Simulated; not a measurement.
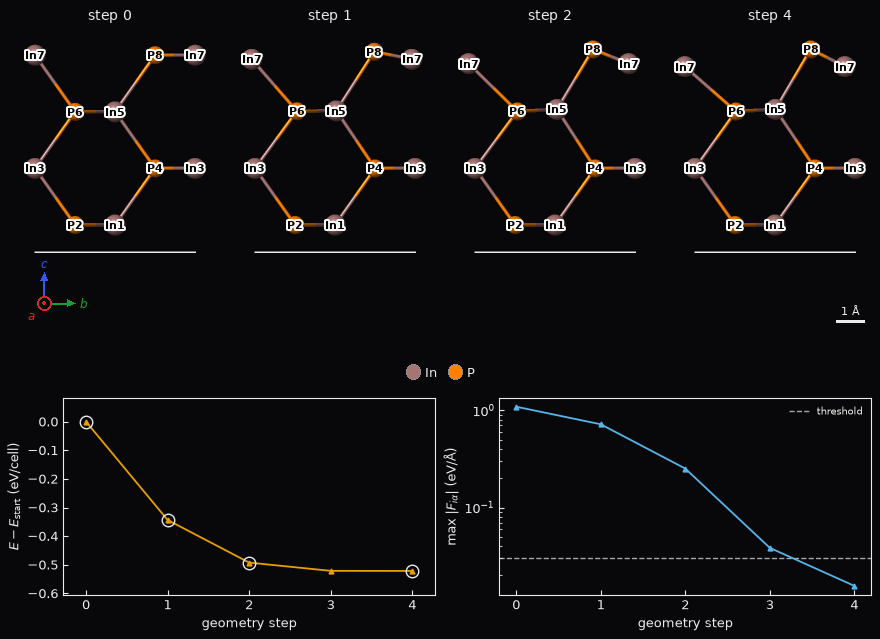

Frames of a constrained relaxation of a slab of composition InP (cut from the F-43m phase), marked on the history of the run. Style: ball-and-stick. Shown: the 2 × 1 repeat of the cell, outlined in the plane, without the vacuum, along the a axis.

Case: clean slab, lower half held. The slab is the (1 1 0) face of InP. 4 atoms are held fixed.

Level of theory: DFT PBEsol, scalar-relativistic, plane waves, PAW.

Input
```yaml
crystal:
  lattice:
    - [4.156502406, 0.0, 0.0]
    - [0.0, 5.8781820746, 0.0]
    - [0.0, 0.0, 23.234753609]
  atoms:
    - { symbol: In, position: [0.5, 0.5, 0.3658312949] }
    - { symbol: P, position: [0.0, 0.25, 0.3658312949] }
    - { symbol: In, position: [0.0, 0.0, 0.4552770983] }
    - { symbol: P, position: [0.5, 0.75, 0.4552770983] }
    - { symbol: In, position: [0.5, 0.5, 0.5447229017] }
    - { symbol: P, position: [0.0, 0.25, 0.5447229017] }
    - { symbol: In, position: [0.0, 0.0, 0.6341687051] }
    - { symbol: P, position: [0.5, 0.75, 0.6341687051] }
basis:
  ecutwfc: 420
kpoints:
  mp_grid: { grid: [7, 5, 1] }
hamiltonian:
  xc: pbesol
scf:
  occupations: { method: gaussian, width: 0.05 }
output:
  forces: true
  eigenvalues: true
  write_density: true
  write_potential: true
  elf: true
  volumetric_format: npy
relax:
  adjacent_minimum: "off"
  f_tol: 0.03
  max_steps: 70
  constraints: [{ sites: [0, 1, 2, 3] }]
efield:
  axis: 3
  dipole_correction: true
  ramp_width: 0.04
```

Launched with:
```bash
dft run input.yaml --threads 2 --pin off --max-ram 5120MiB --backend cpu --events-out ev --progress --plain --runs-dir out
```

**Describe the path.**

The energy falls by 0.522 eV per cell of the calculation in 4 geometry steps. The largest force component left free by the constraints goes from 1.1 to 0.016 eV/Å. In7 moves most: 0.56 Å at 42° to the normal (−c side). By element the largest moves are In 0.56 Å, P 0.27 Å. The lattice vectors keep their values. Near-neighbour distances that change, for instance: P4–In5 2.545 → 2.611 Å, P6–In7 2.545 → 2.499 Å, In7–P8 2.545 → 2.507 Å, In3–P6 2.545 → 2.573 Å. Among the angles between lasting bonds that change: In5–P8–In7 109.5° → 92.0°, In3–P6–In7 109.5° → 95.6°, P6–In7–P8 109.5° → 122.8°. Cost: 31 s on 2 threads of AMD EPYC 9R45 96-Core Processor (Zen 5), with other jobs on the host, peak memory 0.89 GiB. From step 0 to 1: In7 moves most (0.19 Å), energy −0.344 eV per cell of the calculation. From step 1 to 2: In7 moves most (0.19 Å), energy −0.149 eV per cell of the calculation. From step 2 to 4: In7 moves most (0.18 Å), energy −29.2 meV per cell of the calculation.
